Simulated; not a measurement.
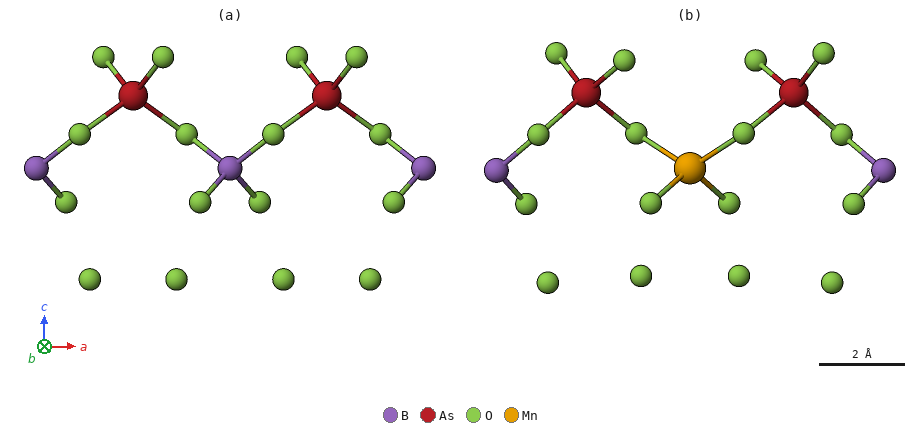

Left: perfect BAsO4. Right: the same region with one point defect, after relaxing the atoms in a supercell of 48 sites. The picture is a ball-and-stick view of the atoms within 4.6 Å of one point, in a slice 4.2 Å thick across the line of sight, seen along the b axis.

Level of theory: DFT PBE, scalar-relativistic, plane waves, PAW. (plane-wave cutoff 420 eV; k-point mesh 2 × 2 × 2; occupations gaussian; smearing width 0.01 eV; collinear spin) The cell is small and the k-mesh coarse, so the numbers are rough. A uniform background neutralises the charged cell. The axes drawn are those of the host's conventional cell.

> What kind of defect was made?

A boron atom is replaced by manganese.

The charge state of the cell is +1.

> How does the lattice respond?

In the host the B atom has 4 O at 1.48 Å; the Mn atom ends with 4 O at 1.78 Å. Of the host's atoms, an oxygen atom moves furthest from its site, by 0.33 Å.

Wall times with 48 atoms in the input, where recorded: PBE single point, 7.8 s; PBE relaxation, 2.5 min. They ran on 4 threads (processor not recorded). The times give a sense of scale, and aren't a controlled comparison. The program was a development build.
